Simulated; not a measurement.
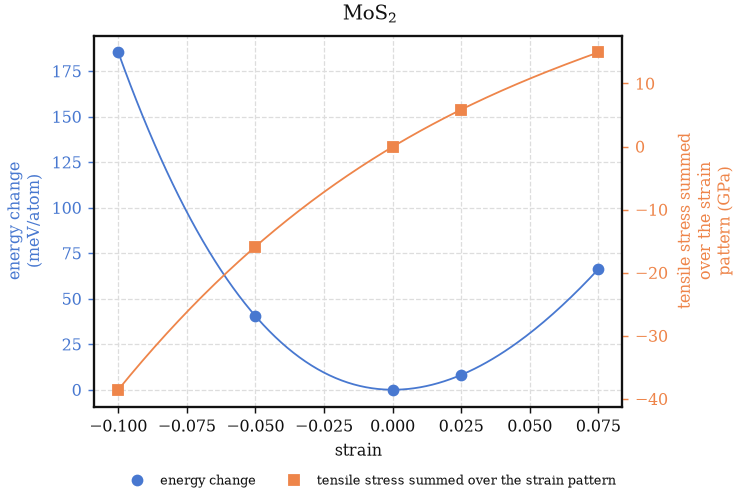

The figure shows the energy change and tensile stress summed over the strain pattern against strain for MoS₂, space group P-3m1 (No. 164).

Starting cell:
```
CELL_PARAMETERS angstrom
3.14118 0.00000 0.00000
-1.57059 2.72035 0.00000
0.00000 0.00000 6.12471
ATOMIC_POSITIONS crystal
Mo 0.00000 0.00000 0.50000
S 0.33333 0.66667 0.24106
S 0.66667 0.33333 0.75894
```

How it was computed, with an electronic-structure code: homogeneous strain of a crystal along one Voigt pattern with engineering shear, fractional coordinates fixed, by plane-wave density functional theory with PAW datasets, free energies less that of the undisturbed cell; scalar-relativistic. Level: PBEsol, no spin polarisation.

- wave cutoff: 420 eV
- k mesh: 18×18×8
- occupations: Gaussian
- smearing width: 0.15 eV
- k shift: (0, 0, 0) (mesh steps)
- start: relaxed
- strain pattern: (0, 1, 0, 0, 0, 0) (xx yy zz yz xz xy with engineering shear)

Is the given structure stable along this path?

Yes: the energy rises on both sides of the starting structure, which is therefore a minimum along this path.

Read off the course of the tensile stress summed over the strain pattern.

It rises from −38.6 GPa at strain −0.100 to 14.9 GPa at 0.075, and changes sign near 0.000.

Run times: 5 of the runs behind this (PBEsol single point; inputs of 3 atoms) needed 12 to 42 s of wall time each (median 30 s), on one thread of Arm Neoverse V1. Launch command: `dft run input.yaml --threads 1 --pin off --max-ram 2560MiB --backend cpu --events-out ev --progress --plain --runs-dir out`. The hosts were shared, and the program was a development build.
